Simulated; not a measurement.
Na$_{3}$YCl$_{6}$: dielectric-response calculation

System: Na$_{3}$YCl$_{6}$ (P2₁/c, 20 atoms in the cell).
Method: DFT, PBE, plane-wave PAW, default files, scalar-relativistic, no spin polarisation.

It belongs to a series of runs on one base structure; here: electronic dielectric tensor. Figures and captions count atoms from 1; the log counts them from 0 in places.

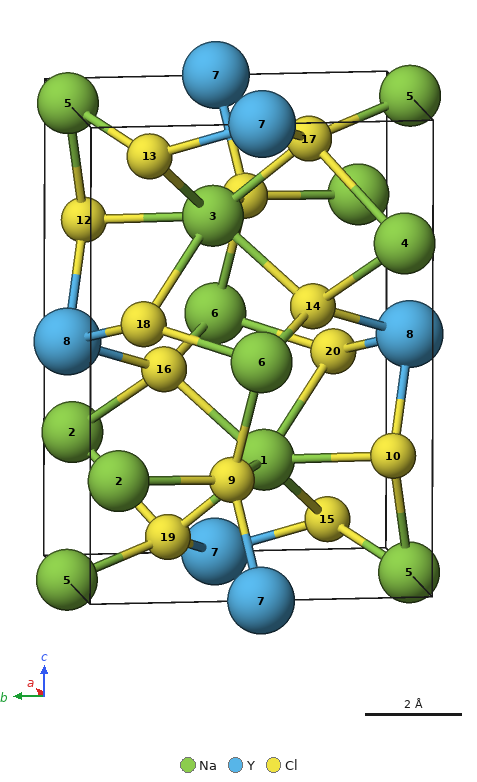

Figure 1. The structure as given in the input (ball-and-stick view of the reduced cell, seen at an oblique angle; atoms are numbered from 1 in the order of the input).

Summary:

| quantity | value |
| --- | --- |
| outcome | converged |
| space group (tolerance 0.01 Å) | P2₁/c (14) |
| electrons treated | 160 |
| free energy | −29610.1458 eV |
| Fermi energy | 1.497 eV |
| gap on the k-point mesh | 5.23 eV |
| largest force (length of the vector) | 0.008 eV/Å |
| ε∞ (xx, yy, zz) | 2.76, 2.75, 2.77 |
| Born charges (mean of the diagonal) | Y7, Y8 (3.43 e); Na5, Na6 (1.21 e); Cl13, Cl14, Cl15, Cl16 (−1.18 e); Na1, Na2, Na3, Na4 (1.18 e); Cl17, Cl18, Cl19, Cl20 (−1.16 e); Cl9, Cl10, Cl11, Cl12 (−1.15 e) |
| hardware | 4 threads of Arm Neoverse V1, 24 GiB of memory available, shared host |
| wall time | 10 min (CPU time 41 min) |
| peak memory | 5.4 GiB |

Input:
```yaml
crystal:
  lattice:
    - [6.8558, 0.0, 0.0]
    - [0.0, 7.255, 0.0]
    - [-6.7019466848, 0.0, 10.1432332378]
  atoms:
    - { symbol: Na, position: [0.287623314, 0.5790822514, 0.7600271985] }
    - { symbol: Na, position: [0.712376686, 0.0790822514, 0.7399728015] }
    - { symbol: Na, position: [0.712376686, 0.4209177486, 0.2399728015] }
    - { symbol: Na, position: [0.287623314, 0.9209177486, 0.2600271985] }
    - { symbol: Na, position: [0.5, 0.0, 0.0] }
    - { symbol: Na, position: [0.5, 0.5, 0.5] }
    - { symbol: "Y", position: [0.0, 0.5, 0.0] }
    - { symbol: "Y", position: [0.0, 0.0, 0.5] }
    - { symbol: Cl, position: [0.9035778243, 0.4332761479, 0.7602967462] }
    - { symbol: Cl, position: [0.0964221757, 0.9332761479, 0.7397032538] }
    - { symbol: Cl, position: [0.0964221757, 0.5667238521, 0.2397032538] }
    - { symbol: Cl, position: [0.9035778243, 0.0667238521, 0.2602967462] }
    - { symbol: Cl, position: [0.2504544518, 0.1941549087, 0.0805950909] }
    - { symbol: Cl, position: [0.7495455482, 0.6941549087, 0.4194049091] }
    - { symbol: Cl, position: [0.7495455482, 0.8058450913, 0.9194049091] }
    - { symbol: Cl, position: [0.2504544518, 0.3058450913, 0.5805950909] }
    - { symbol: Cl, position: [0.3810539975, 0.68009692, 0.0658499734] }
    - { symbol: Cl, position: [0.6189460025, 0.18009692, 0.4341500266] }
    - { symbol: Cl, position: [0.6189460025, 0.31990308, 0.9341500266] }
    - { symbol: Cl, position: [0.3810539975, 0.81990308, 0.5658499734] }
kpoints:
  mp_grid: { grid: [5, 4, 3] }
scf:
  occupations: { method: fixed }
hamiltonian:
  xc: pbe
  pseudopotentials: { kind: paw }
output:
  forces: true
dielectric:
  field_mesh: kpoints
```

Run as:
```bash
dft run input.yaml --threads 4 --pin off --max-ram 8192MiB --backend cpu --events-out ev --progress --plain --runs-dir out
```

The program's output:
```
Engine: dft, aarch64-unknown-linux-gnu
Pseudopotentials: kind: paw
Pseudopotential: Na, paw, valence charge 9, recommended cutoff 420 eV (normal), Na.paw
Pseudopotential: Y, paw, valence charge 11, recommended cutoff 420 eV (normal), Y.paw
Pseudopotential: Cl, paw, valence charge 7, recommended cutoff 420 eV (normal), Cl.paw
Functional definition: PBE
  parameter kappa = 0.804
  parameter beta = 0.06672455060314922
  exchange = pbe_x(kappa = kappa, mu = beta*pi^2/3)
  correlation = pbe_c(beta = beta)
Crystal: 20 atoms, lattice volume = 504.513 Å³
Basis set: ecut = 420 eV, 9845 PW (Γ), exchange–correlation on 96×100×180 points (8 copies of the dense FFT grid, shifted against one another)
Bands: 100, of which v1, the nominal top of the filled ones, is band 80 counted from 1 (79 counted from 0)
Symmetry: 4 space group operations
k-points: 31 of 60 (irreducible under 1 space group operation, time reversal used)
Non-local potential: Na, projectors of the file, l = 0: 3, l = 1: 2, l = 2: 1
Non-local potential: Y, projectors of the file, l = 0: 3, l = 1: 2, l = 2: 2, l = 3: 1
Non-local potential: Cl, projectors of the file, l = 0: 2, l = 1: 2, l = 2: 2
PAW form: soft (Blöchl's): semilocal exchange-correlation on the pseudo side does not see the compensation charge
PAW one-centre angular grid: Na, 110 points (default); XC on 64 Gauss nodes
PAW one-centre angular grid: Y, 590 points (default); XC on 64 Gauss nodes
PAW one-centre angular grid: Cl, 110 points (default); XC on 64 Gauss nodes
Initial density: superposition of atomic densities (neutral atoms: chi_scale 0, normalization atom), corrected by the library's trained network
Initial wavefunctions: pseudopotential atomic-orbital guess
Functional: x = pbe(κ = 0.804, μ = 0.2195149727645171), c = pbe(β = 0.06672455060314922)
SCF iter   1: F=—  HF=-29610.146769 eV  |F-HF|=—  |Δ(HF+E_count)|=         —  Δρ=4.67e-4  dr2=1.35e-3  ethr=1.77e-3  ⟨swp⟩=5.0  Hψ=10974  notcnv=0  defer=494
preconditioner: auto → Resta (q_TF=auto, 2.253 Å⁻¹)  ε∞=3.2  [insulator: Δε(μ)=5.228 eV  Ē_g=11.000 eV  n_scr=102 (ndim 8)  ℏωp=16.2 eV  f_vac=0.052  ε∞_Penn≈3.2]
SCF iter   2: F=—  HF=-29610.145587 eV  |F-HF|=—  |Δ(HF+E_count)|=   1.18e-3  Δρ=2.41e-4  dr2=2.90e-4  ethr=8.44e-7  ⟨swp⟩=2.0  Hψ=6107  notcnv=0  defer=558
SCF iter   3: F=—  HF=-29610.145762 eV  |F-HF|=—  |Δ(HF+E_count)|=   1.75e-4  Δρ=5.76e-5  dr2=2.50e-5  ethr=1.81e-7  ⟨swp⟩=2.0  Hψ=3792  notcnv=0  defer=463
SCF iter   4: F=—  HF=-29610.145784 eV  |F-HF|=—  |Δ(HF+E_count)|=   2.24e-5  Δρ=1.24e-5  dr2=1.11e-6  ethr=1.56e-8  ⟨swp⟩=2.0  Hψ=3792  notcnv=0  defer=424
SCF iter   5: F=—  HF=-29610.145772 eV  |F-HF|=—  |Δ(HF+E_count)|=   1.27e-5  Δρ=3.89e-6  dr2=8.18e-8  ethr=6.95e-10  ⟨swp⟩=2.0  Hψ=4455  notcnv=0  defer=424
SCF iter   6: F=—  HF=-29610.145772 eV  |F-HF|=—  |Δ(HF+E_count)|=   5.31e-8  Δρ=1.16e-6  dr2=6.26e-9  ethr=5.11e-11  ⟨swp⟩=2.0  Hψ=5156  notcnv=0  defer=424
SCF iter   7: F=—  HF=-29610.145772 eV  |F-HF|=—  |Δ(HF+E_count)|=   1.08e-8  Δρ=2.92e-7  dr2=5.34e-10  ethr=3.92e-12  ⟨swp⟩=2.0  Hψ=5156  notcnv=0  defer=424
SCF iter   8: F=-29610.145772 eV  HF=-29610.145772 eV  |F-HF|=4.37e-11  |Δ(HF+E_count)|=  8.11e-10  Δρ=7.82e-8  dr2=3.79e-11  ethr=1.00e-12  ⟨swp⟩=14.6  Hψ=16031  notcnv=0
SCF 1 converged in 8 iterations: F = -29610.145772 eV  dr2 = 3.79e-11
  greatest PAW one-centre occupation: 0.999 electrons in one spin orbital (limit 2), on the Na atom at site 3 (counted from 0), in its partial waves of l = 0
NSCF: frozen V_eff on 8 k-points
DFPT response loops at Γ: preconditioner auto → Resta (q_TF=auto, 2.253 Å⁻¹)  ε∞=3.4 (no band partly filled); β = 1.00, the filter's whole step (`scf.mixing.beta` (0.50) is not read by the response loops at its default; to damp them type it under 1.00, their step now; it binds the ground state too); Broyden in place of MSR1
SCF converged after 8 iterations
Free energy (F): -29610.145772 eV
Harris-Foulkes:  -29610.145772 eV  (|F-HF|=4.37e-11)
Internal energy: -29610.145772 eV  (E = F + TS)
E sigma→0 (E₀):  -29610.145772 eV
Fermi energy:    1.497350 eV
--- Per-component energies (eV) ---
  E_band       = -1897.083581
  E_kinetic    = 3274.875062
  E_local      = -12525.383930  (includes V_loc(G=0)·N_el)
  E_nonlocal   = 1130.528410
  E_hartree    = 4352.012817
  E_xc         = -1873.928488
  E_vxc        = -2172.868155  (∫ρ·V_xc dr)
  E_paw        = -15141.607441  (= ΣΔE_a)
  E_vpaw       = -308.261340  (= ΣTr[D̂ρ^β])
  E_aug_tail   = 0.000901  (compensation charges beyond the density's cutoff)
  E_ewald      = -8826.643102
  E_smearing   = -0.000000  (= −TS)
  E_closure    = 0.000000  (closes the sum)
  Σ components = -29610.145772   (vs F -29610.145772, Δ=0.00e0)
--- Forces (eV/Å), atoms counted from 1 ---
  atom   1  Na    -0.00216411     0.00231365     0.00026726
  atom   2  Na     0.00216411     0.00231365    -0.00026726
  atom   3  Na     0.00216411    -0.00231365    -0.00026726
  atom   4  Na    -0.00216411    -0.00231365     0.00026726
  atom   5  Na     0.00000000     0.00000000     0.00000000
  atom   6  Na    -0.00000000     0.00000000     0.00000000
  atom   7  Y      0.00000000     0.00000000    -0.00000000
  atom   8  Y      0.00000000     0.00000000     0.00000000
  atom   9  Cl    -0.00334515     0.00191474    -0.00127071
  atom  10  Cl     0.00334515     0.00191474     0.00127071
  atom  11  Cl     0.00334515    -0.00191474     0.00127071
  atom  12  Cl    -0.00334515    -0.00191474    -0.00127071
  atom  13  Cl     0.00467467    -0.00048675     0.00467722
  atom  14  Cl    -0.00467467    -0.00048675    -0.00467722
  atom  15  Cl    -0.00467467     0.00048675    -0.00467722
  atom  16  Cl     0.00467467     0.00048675     0.00467722
  atom  17  Cl     0.00459181     0.00528654     0.00271707
  atom  18  Cl    -0.00459181     0.00528654    -0.00271707
  atom  19  Cl    -0.00459181    -0.00528654    -0.00271707
  atom  20  Cl     0.00459181    -0.00528654     0.00271707
  max |Σ_I F_I| component: 1.73e-18 eV/Å
--- Band table (eV; the first three rows and the last of 31) ---
  k-point 0: bands = ["-47.8083", "-47.8083", "-47.8082", "-47.8082", "-47.4966", "-47.4966", "-39.0112", "-39.0112", "-19.7344", "-19.7338", "-19.7337", "-19.7331", "-19.7247", "-19.7242", "-19.7230", "-19.7229", "-19.7141", "-19.7134", "-19.7117", "-19.7115", "-19.4221", "-19.4220", "-19.4210", "-19.4209", "-19.4146", "-19.4146", "-19.0803", "-19.0798", "-19.0601", "-19.0600", "-19.0537", "-19.0531", "-11.4901", "-11.2917", "-11.1032", "-11.0952", "-11.0944", "-11.0633", "-11.0365", "-11.0205", "-11.0069", "-10.9275", "-10.8899", "-10.8857", "-0.7971", "-0.7913", "-0.6586", "-0.4439", "-0.3868", "-0.3040", "-0.2951", "-0.2500", "-0.1016", "0.0111", "0.0434", "0.0755", "0.1009", "0.1487", "0.1590", "0.1675", "0.3510", "0.4595", "0.5058", "0.5368", "0.5719", "0.6555", "0.8270", "0.8568", "0.9571", "1.0912", "1.0952", "1.1524", "1.2321", "1.2607", "1.3128", "1.3253", "1.3370", "1.3439", "1.3444", "1.4973", "6.7239", "6.8177", "6.8304", "6.9065", "6.9447", "6.9535", "6.9958", "8.3014", "8.8338", "8.8473", "8.8693", "8.8862", "9.0810", "9.6491", "9.7360", "9.8498", "10.0578", "10.0765", "10.0900", "10.4952"]
  k-point 1: bands = ["-47.8083", "-47.8083", "-47.8082", "-47.8082", "-47.4966", "-47.4966", "-39.0112", "-39.0112", "-19.7343", "-19.7340", "-19.7334", "-19.7332", "-19.7246", "-19.7243", "-19.7230", "-19.7229", "-19.7140", "-19.7136", "-19.7117", "-19.7115", "-19.4221", "-19.4220", "-19.4209", "-19.4209", "-19.4146", "-19.4146", "-19.0802", "-19.0800", "-19.0601", "-19.0600", "-19.0536", "-19.0533", "-11.4498", "-11.3541", "-11.1102", "-11.1020", "-11.0991", "-11.0707", "-11.0061", "-10.9902", "-10.9782", "-10.9482", "-10.8999", "-10.8964", "-0.7956", "-0.7876", "-0.5903", "-0.4600", "-0.4432", "-0.3377", "-0.2596", "-0.2028", "-0.1383", "-0.1009", "-0.0271", "-0.0170", "0.1580", "0.1667", "0.2205", "0.2575", "0.3199", "0.4725", "0.5003", "0.6051", "0.6598", "0.7167", "0.7896", "0.8010", "1.0323", "1.0766", "1.1673", "1.1677", "1.1802", "1.2351", "1.2545", "1.2928", "1.3190", "1.3190", "1.4074", "1.4089", "6.7919", "6.8389", "6.8781", "6.9110", "6.9266", "6.9358", "7.2227", "7.9197", "8.6187", "8.6544", "8.8807", "8.9013", "9.4873", "9.7531", "9.8360", "9.8410", "9.9474", "10.0915", "10.2416", "10.6092"]
  k-point 2: bands = ["-47.8083", "-47.8083", "-47.8082", "-47.8082", "-47.4966", "-47.4966", "-39.0112", "-39.0112", "-19.7343", "-19.7338", "-19.7336", "-19.7331", "-19.7244", "-19.7240", "-19.7232", "-19.7230", "-19.7137", "-19.7132", "-19.7120", "-19.7119", "-19.4220", "-19.4220", "-19.4209", "-19.4209", "-19.4146", "-19.4146", "-19.0804", "-19.0800", "-19.0603", "-19.0602", "-19.0536", "-19.0532", "-11.4477", "-11.2877", "-11.1312", "-11.1082", "-11.0920", "-11.0725", "-11.0306", "-11.0123", "-10.9697", "-10.9367", "-10.9220", "-10.9008", "-0.7293", "-0.7024", "-0.5273", "-0.4327", "-0.3762", "-0.3377", "-0.2699", "-0.2163", "-0.2132", "-0.0809", "-0.0179", "0.0017", "0.1298", "0.1493", "0.2103", "0.3552", "0.3577", "0.4342", "0.4689", "0.5783", "0.6307", "0.7556", "0.7911", "0.9059", "0.9592", "0.9917", "1.0190", "1.0954", "1.1086", "1.1586", "1.2174", "1.2766", "1.2867", "1.3586", "1.3969", "1.4826", "6.7933", "6.8220", "6.8612", "6.9276", "6.9519", "6.9652", "7.3007", "8.4164", "8.5763", "8.6600", "8.8578", "9.1893", "9.2684", "9.3203", "9.4186", "9.7830", "10.1309", "10.1496", "10.4038", "10.5214"]
  k-point 30: bands = ["-47.8083", "-47.8083", "-47.8083", "-47.8082", "-47.4966", "-47.4966", "-39.0112", "-39.0112", "-19.7344", "-19.7342", "-19.7334", "-19.7332", "-19.7240", "-19.7238", "-19.7237", "-19.7235", "-19.7131", "-19.7129", "-19.7123", "-19.7122", "-19.4220", "-19.4219", "-19.4209", "-19.4209", "-19.4146", "-19.4146", "-19.0806", "-19.0804", "-19.0604", "-19.0603", "-19.0534", "-19.0532", "-11.3427", "-11.2732", "-11.1521", "-11.1183", "-11.0870", "-11.0740", "-11.0578", "-11.0323", "-10.9922", "-10.9611", "-10.9179", "-10.9109", "-0.7135", "-0.6361", "-0.5973", "-0.5677", "-0.4513", "-0.3816", "-0.2308", "-0.1789", "-0.0904", "-0.0775", "-0.0236", "0.1218", "0.1296", "0.2364", "0.2630", "0.3137", "0.4338", "0.4744", "0.5356", "0.6327", "0.6613", "0.7791", "0.7913", "0.8154", "0.8637", "0.9088", "1.0242", "1.0703", "1.0885", "1.1486", "1.2129", "1.2388", "1.3005", "1.3218", "1.3714", "1.4138", "6.7489", "6.7883", "6.8185", "6.8644", "6.8860", "6.9056", "7.9923", "8.4128", "8.5420", "8.6920", "8.8867", "9.0234", "9.2000", "9.2811", "9.6253", "9.6655", "9.8313", "9.8593", "10.2084", "10.4052"]
--- Dielectric response (ions clamped): 3 representative field directions + reference, on 31 of 60 k-points (Σ response iterations 30) ---
  k mesh reduced under 1 symmetry operation, with k and −k counted as one. Each operation leaves every solved perturbation unchanged. A smaller set is not considered because the run solves the response to a homogeneous field
  ε∞ (high-frequency dielectric tensor):
        2.757560     0.000000     0.015822
        0.000000     2.750726     0.000000
        0.015822     0.000000     2.767004
  Born effective charges Z* (e; rows j = field, columns β = displacement):
    site 0:
         1.18030   -0.01306    0.05485
        -0.05543    1.20725   -0.01369
        -0.01676   -0.09403    1.16295
    site 1:
         1.18030    0.01306    0.05485
         0.05543    1.20725    0.01369
        -0.01676    0.09403    1.16295
    site 2:
         1.18030   -0.01306    0.05485
        -0.05543    1.20725   -0.01369
        -0.01676   -0.09403    1.16295
    site 3:
         1.18030    0.01306    0.05485
         0.05543    1.20725    0.01369
        -0.01676    0.09403    1.16295
    site 4:
         1.18484    0.09010   -0.11281
        -0.07774    1.24085    0.02383
         0.09689    0.07411    1.19043
    site 5:
         1.18484   -0.09010   -0.11281
         0.07774    1.24085   -0.02383
         0.09689   -0.07411    1.19043
    site 6:
         3.48367   -0.10538    0.11076
        -0.00661    3.40488    0.07538
         0.04431   -0.04094    3.39659
    site 7:
         3.48367    0.10538    0.11076
         0.00661    3.40488   -0.07538
         0.04431    0.04094    3.39659
    site 8:
        -0.98646   -0.02509    0.26068
        -0.05715   -0.84005   -0.18698
         0.26519   -0.15958   -1.63729
    site 9:
        -0.98646    0.02509    0.26068
         0.05715   -0.84005    0.18698
         0.26519    0.15958   -1.63729
    site 10:
        -0.98646   -0.02509    0.26068
        -0.05715   -0.84005   -0.18698
         0.26519   -0.15958   -1.63729
    site 11:
        -0.98646    0.02509    0.26068
         0.05715   -0.84005    0.18698
         0.26519    0.15958   -1.63729
    site 12:
        -1.06558    0.37632   -0.15747
         0.37872   -1.56121    0.29866
        -0.16045    0.30174   -0.92555
    site 13:
        -1.06558   -0.37632   -0.15747
        -0.37872   -1.56121   -0.29866
        -0.16045   -0.30174   -0.92555
    site 14:
        -1.06558    0.37632   -0.15747
         0.37872   -1.56121    0.29866
        -0.16045    0.30174   -0.92555
    site 15:
        -1.06558   -0.37632   -0.15747
        -0.37872   -1.56121   -0.29866
        -0.16045   -0.30174   -0.92555
    site 16:
        -1.46252   -0.38564   -0.15703
        -0.40871   -1.12885   -0.11161
        -0.15858   -0.06611   -0.89362
    site 17:
        -1.46252    0.38564   -0.15703
         0.40871   -1.12885    0.11161
        -0.15858    0.06611   -0.89362
    site 18:
        -1.46252   -0.38564   -0.15703
        -0.40871   -1.12885   -0.11161
        -0.15858   -0.06611   -0.89362
    site 19:
        -1.46252    0.38564   -0.15703
         0.40871   -1.12885    0.11161
        -0.15858    0.06611   -0.89362
  Z* charge neutrality: 6.669e-5 e pre-enforcement
  k-mesh period / interband length: 29.0 Å / 1.35 Å = 21.57 at k = (0.0000, 0.0000, 0.0000), direct gap 5.227 eV — 14 or more, which is no proof of convergence
```

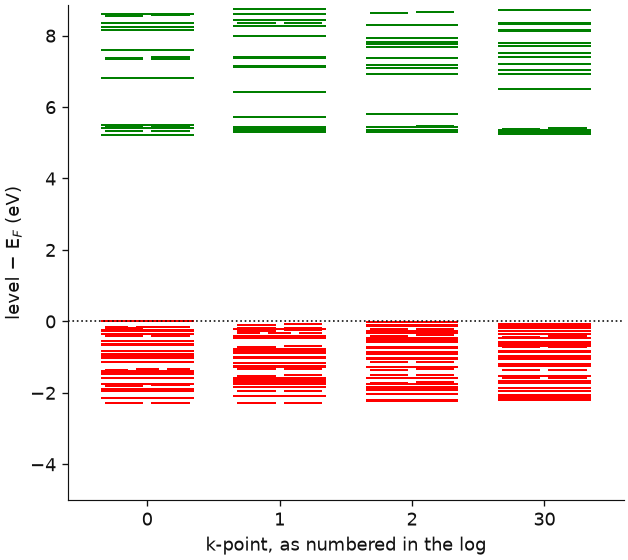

Figure 2. Kohn–Sham levels near the Fermi level (dotted) at the few k-points that the log prints; levels within 0.02 eV of each other stand side by side. Among these points the highest filled and lowest empty levels are 5.23 eV apart, which is the gap on the mesh.
